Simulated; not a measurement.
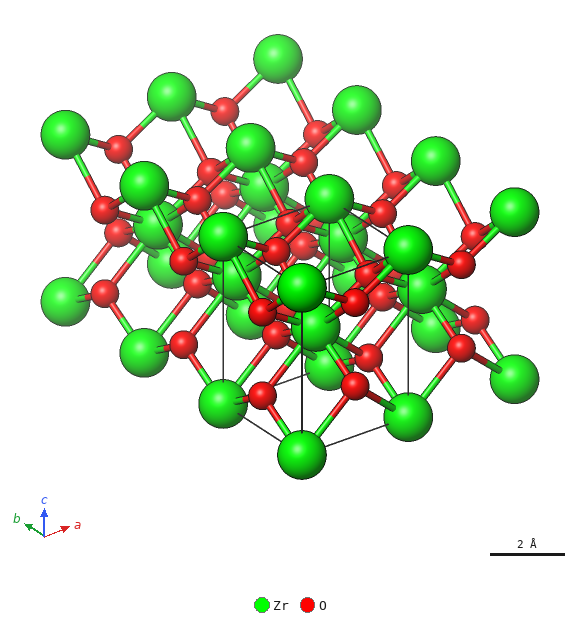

Figure 1. The structure (ball-and-stick view of the cell of the calculation, repeated 2 × 3 × 1, seen at an oblique angle).

# Field-gradient calculation of ZrO2

- system: ZrO2 (6 atoms in the cell)
- method: DFT, PBE, plane waves, PAW, no spin polarisation

## Input file
```yaml
crystal:
  lattice:
    - [3.5961, 0.0, 0.0]
    - [0.0, 3.5961, 0.0]
    - [0.0, 0.0, 5.177]
  atoms:
    - { symbol: Zr, position: [0.0, 0.0, 0.0] }
    - { symbol: Zr, position: [0.5, 0.5, 0.5] }
    - { symbol: O, position: [0.0, 0.5, 0.2011970873] }
    - { symbol: O, position: [0.0, 0.5, 0.7011970873] }
    - { symbol: O, position: [0.5, 0.0, 0.2988029127] }
    - { symbol: O, position: [0.5, 0.0, 0.7988029127] }
kpoints:
  mp_grid: { grid: [5, 5, 4], shift: [0.5, 0.5, 0.5] }
scf:
  occupations: { method: methfessel_paxton, width: 0.3 }
  n_extra_bands: 1
hamiltonian:
  xc: pbe
  pseudopotentials: { kind: paw, frozen_core: stored }
output:
  forces: true
  stress: true
  populations: true
  efg: { quadrupole_moments_barn: { Zr: -0.176, O: -0.02558 } }
```

Launched with:
```bash
dft run input.yaml --threads 1 --pin off --max-ram 3072MiB --backend cpu --events-out ev --progress --plain --runs-dir out
```

## The program's output
```
scf.n_extra_bands = 1 over 24 filled bands (N_el = 48.0): the run solves 25 bands
Zr: output.efg is read without spin–orbit coupling, which moves field gradients at and beside such atoms by some per cent and up to a factor of two; PAW files take it under magnetization.noncollinear and magnetization.spin_orbit
Engine: dft, x86_64-unknown-linux-gnu
Pseudopotentials: kind: paw
Pseudopotential: Zr, paw, valence charge 12, recommended cutoff 420 eV (normal), Zr.paw
Pseudopotential: O, paw, valence charge 6, recommended cutoff 420 eV (normal), O.paw
Functional definition: PBE
  parameter kappa = 0.804
  parameter beta = 0.06672455060314922
  exchange = pbe_x(kappa = kappa, mu = beta*pi^2/3)
  correlation = pbe_c(beta = beta)
Crystal: 6 atoms, lattice volume = 66.949 Å³
Basis set: ecut = 420 eV, 1297 PW (Γ), exchange–correlation on 50×50×72 points (8 copies of the dense FFT grid, shifted against one another)
Bands: 25, of which v1, the nominal top of the filled ones, is band 24 counted from 1 (23 counted from 0)
Symmetry: 16 space group operations
Space group: P42/nmc (ITA 137), of the structure as read, at distance tolerance 4.1e-5 Å
k-points: 12 of 100
Non-local potential: Zr, projectors of the file, l = 0: 3, l = 1: 2, l = 2: 2, l = 3: 2
Non-local potential: O, projectors of the file, l = 0: 2, l = 1: 2, l = 2: 1
PAW form: soft (Blöchl's): semilocal exchange-correlation on the pseudo side does not see the compensation charge
PAW one-centre angular grid: Zr, 590 points (default); XC on 64 Gauss nodes
PAW one-centre angular grid: O, 110 points (default); XC on 64 Gauss nodes
Initial density: superposition of atomic densities (neutral atoms: chi_scale 0, normalization atom), corrected by the library's trained network
Initial wavefunctions: pseudopotential atomic-orbital guess
Functional: x = pbe(κ = 0.804, μ = 0.2195149727645171), c = pbe(β = 0.06672455060314922)
SCF iter   1: F=—  HF=-10647.805463 eV  |F-HF|=—  |Δ(HF+E_count)|=         —  Δρ=3.24e-3  dr2=1.55e-3  ethr=1.77e-3  ⟨swp⟩=4.0  Hψ=1243  notcnv=0
preconditioner: auto → Resta (q_TF=auto, 2.581 Å⁻¹)  ε∞=4.6  [insulator: Δε(μ)=4.457 eV  Ē_g=15.868 eV  σ=0.300 eV  W_gap=1.00  n_scr=20 (ndim 8)  ℏωp=30.1 eV  f_vac=0.019  D(μ)=-0.00/eV (n_scr^D=0)  ε∞_Penn≈4.6]
SCF iter   2: F=—  HF=-10647.805065 eV  |F-HF|=—  |Δ(HF+E_count)|=   3.98e-4  S|Δr|=    0.00e0  Δρ=1.68e-3  dr2=4.38e-4  ethr=3.24e-6  ⟨swp⟩=2.0  Hψ=665  notcnv=0
SCF iter   3: F=—  HF=-10647.805313 eV  |F-HF|=—  |Δ(HF+E_count)|=   2.48e-4  S|Δr|=    0.00e0  Δρ=3.52e-4  dr2=5.52e-5  ethr=9.13e-7  ⟨swp⟩=2.0  Hψ=492  notcnv=0
SCF iter   4: F=—  HF=-10647.805265 eV  |F-HF|=—  |Δ(HF+E_count)|=   4.80e-5  S|Δr|=    0.00e0  Δρ=8.43e-5  dr2=2.03e-6  ethr=1.15e-7  ⟨swp⟩=2.0  Hψ=492  notcnv=0
SCF iter   5: F=—  HF=-10647.805267 eV  |F-HF|=—  |Δ(HF+E_count)|=   1.89e-6  S|Δr|=    0.00e0  Δρ=1.84e-5  dr2=1.32e-7  ethr=4.22e-9  ⟨swp⟩=2.2  Hψ=498  notcnv=0
SCF iter   6: F=-10647.805267 eV  HF=-10647.805267 eV  |F-HF|=1.06e-8  |Δ(HF+E_count)|=   1.35e-7  S|Δr|=    0.00e0  Δρ=5.63e-6  dr2=1.14e-8  ethr=2.08e-10  ⟨swp⟩=5.1  Hψ=1277  notcnv=0
SCF 1 converged in 6 iterations: F = -10647.805267 eV  dr2 = 1.14e-8
  greatest PAW one-centre occupation: 0.995 electrons in one spin orbital (limit 2), on the Zr atom at site 1 (counted from 0), in its partial waves of l = 0
```

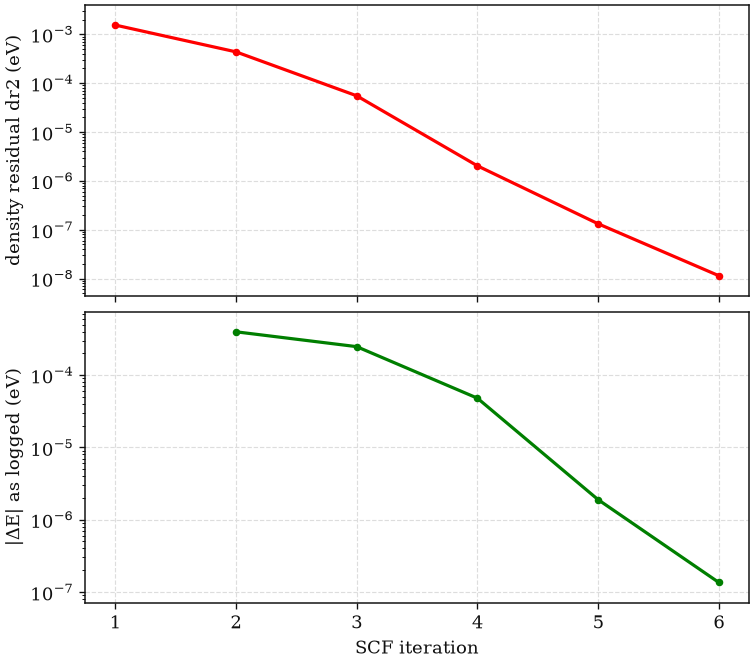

Figure 2. Convergence of the self-consistent field: density residual dr2 and size of the energy change against the SCF iteration. The residual falls at every step.

```
SCF converged after 6 iterations
Stability not checked: this state was not tested for a lower state beside it, because cold or Methfessel-Paxton smearing, or corrected tetrahedra, fill the levels in a way that the test cannot read (fill_not_monotonic; see scf.lower_state_search)
Free energy (F): -10647.805267 eV
Harris-Foulkes:  -10647.805267 eV  (|F-HF|=1.06e-8)
Internal energy: -10647.805267 eV  (E = F + TS)
E sigma→0 (E₀):  -10647.805267 eV
Fermi energy:    13.453109 eV
Step filling:    the computed levels leave a gap of 4.4488 eV = 14.8 smearing widths at the electron count; against every level under it full and every level over it empty, smearing changes F+E_penalty+E_count by +2.06e-23 meV and its σ→0 estimate by -5.56e-22 meV
--- Per-component energies (eV) ---
  E_band       = -136.311518
  E_kinetic    = 1376.926406
  E_local      = -2329.169681  (includes V_loc(G=0)·N_el)
  E_nonlocal   = 342.999880
  E_hartree    = 769.648767
  E_xc         = -624.221387
  E_vxc        = -766.056518  (∫ρ·V_xc dr)
  E_paw        = -6538.042433  (= ΣΔE_a)
  E_vpaw       = -300.320355  (= ΣTr[D̂ρ^β])
  E_aug_tail   = 0.010073  (compensation charges beyond the density's cutoff)
  E_ewald      = -3645.956892
  E_smearing   = 0.000000  (= −TS)
  E_closure    = 0.000000  (closes the sum)
  Σ components = -10647.805267   (vs F -10647.805267, Δ=0.00e0)
--- Forces (eV/Å), atoms counted from 1 ---
  atom   1  Zr     0.00000000     0.00000000     0.00000000
  atom   2  Zr     0.00000000     0.00000000     0.00000000
  atom   3  O      0.00000000     0.00000000     0.00041360
  atom   4  O      0.00000000     0.00000000     0.00041360
  atom   5  O      0.00000000     0.00000000    -0.00041360
  atom   6  O      0.00000000     0.00000000    -0.00041360
  max |Σ_I F_I| component: 0.00e0 eV/Å
--- Stress (GPa, compression-positive) ---
        5.253232       0.000000       0.000000
        0.000000       5.253232       0.000000
        0.000000       0.000000       6.600838
  P = ⅓ Tr σ = 5.7024 GPa (57.024 kbar)
--- PAW observables at the nuclei: V_zz in 10²¹ V/m², potentials from the cell's mean, atoms counted from 1 ---
  atom   1  Zr V_zz =    +5.201039   η = 0.0000   by run symmetry: allowed   C_q = -22.1339 MHz
            electrostatic potential = -5926.359527 V   contact ρ = none
  atom   2  Zr V_zz =    +5.201039   η = 0.0000   by run symmetry: allowed   C_q = -22.1339 MHz
            electrostatic potential = -5926.359527 V   contact ρ = none
  atom   3  O  V_zz =    +0.927903   η = 0.0112   by run symmetry: allowed   C_q = -0.5739 MHz
            electrostatic potential = -628.738070 V   contact ρ = none
  atom   4  O  V_zz =    +0.927903   η = 0.0112   by run symmetry: allowed   C_q = -0.5739 MHz
            electrostatic potential = -628.738070 V   contact ρ = none
  atom   5  O  V_zz =    +0.927903   η = 0.0112   by run symmetry: allowed   C_q = -0.5739 MHz
            electrostatic potential = -628.738070 V   contact ρ = none
  atom   6  O  V_zz =    +0.927903   η = 0.0112   by run symmetry: allowed   C_q = -0.5739 MHz
            electrostatic potential = -628.738070 V   contact ρ = none
--- Band table (eV; the first three rows and the last of 12) ---
  k-point 0: bands = ["-36.0860", "-36.0394", "-14.6077", "-14.1822", "-14.1238", "-14.0867", "-13.9920", "-13.9917", "-6.0290", "-4.9401", "-4.4811", "-4.1870", "6.4029", "6.8213", "6.9393", "7.4511", "8.4111", "8.7325", "9.9235", "10.0362", "10.5328", "10.7590", "11.0842", "11.1770", "15.6743"]
  k-point 1: bands = ["-36.0724", "-36.0530", "-14.4807", "-14.2799", "-14.1208", "-14.0805", "-14.0384", "-14.0079", "-5.6015", "-4.9693", "-4.7341", "-4.4196", "7.1171", "7.1865", "7.3911", "7.9168", "7.9975", "8.2406", "9.1547", "9.6704", "10.4433", "10.4732", "11.0007", "11.1601", "15.8520"]
  k-point 2: bands = ["-36.0676", "-36.0387", "-14.5114", "-14.3692", "-14.3304", "-14.1032", "-14.0518", "-14.0161", "-5.4749", "-4.8331", "-4.5000", "-4.3671", "6.8369", "7.0669", "7.3894", "7.8721", "8.6419", "8.7761", "9.1039", "9.5547", "10.3125", "10.6095", "10.9190", "11.1934", "16.0340"]
  k-point 11: bands = ["-36.0319", "-36.0319", "-14.5748", "-14.5748", "-14.3844", "-14.3844", "-14.1382", "-14.1382", "-4.6335", "-4.6335", "-4.3736", "-4.3736", "6.7334", "6.7334", "7.7613", "7.7613", "9.1684", "9.1684", "9.8548", "9.8548", "9.9064", "9.9064", "11.2255", "11.2255", "16.4810"]
--- Löwdin populations: 6 sites ---
  site symbol       q [e]
     0     Zr     10.5527
     1     Zr     10.5527
     2      O      6.6739
     3      O      6.6739
     4      O      6.6739
     5      O      6.6739
  spilling = 0.004147 (of n_electrons = 48.000000)
```

## File populations.tsv
```
# site	symbol	l	j	q
# orbitals = lowdin
# n_electrons = 48.000000
# spilling = 0.004147
0	Zr	0_4S	-	1.952345
0	Zr	0_5S	-	0.414666
0	Zr	1_4P	-	5.979020
0	Zr	2_4D	-	2.206626
1	Zr	0_4S	-	1.952345
1	Zr	0_5S	-	0.414666
1	Zr	1_4P	-	5.979020
1	Zr	2_4D	-	2.206626
2	O	0_2S	-	1.717682
2	O	1_2P	-	4.956228
3	O	0_2S	-	1.717682
3	O	1_2P	-	4.956228
4	O	0_2S	-	1.717682
4	O	1_2P	-	4.956228
5	O	0_2S	-	1.717682
5	O	1_2P	-	4.956228
```

## Summary

```csv
quantity,value
outcome,converged
space group (tolerance 0.01 Å),P4₂/nmc (137)
electrons treated,48
free energy,−10647.8053 eV
Fermi energy,13.453 eV
gap on the k-point mesh,4.45 eV
pressure,5.70 GPa
field gradient V_zz (10²¹ V/m²),"Zr 5.20, Zr 5.20, O 0.93, O 0.93, O 0.93, O 0.93"
"largest force (length of the vector), held atoms and coordinates included",under 0.001 eV/Å
hardware,"1 thread of Intel Xeon @ 2.50GHz (Skylake/Cascade Lake), 64 GiB of memory available, shared host"
wall time,2.1 s
peak memory,0.38 GiB
```

## Notes

Settings chosen away from the usual ones: scf.n_extra_bands = 1, scf.occupations.method = "methfessel_paxton", scf.occupations.width = 0.3, kpoints.mp_grid.shift = [0.5, 0.5, 0.5]. These settings are looser than, or depart from, a standard set-up, so the numbers are not reference values for this system. Warnings of the run: the field gradients leave out spin–orbit coupling.
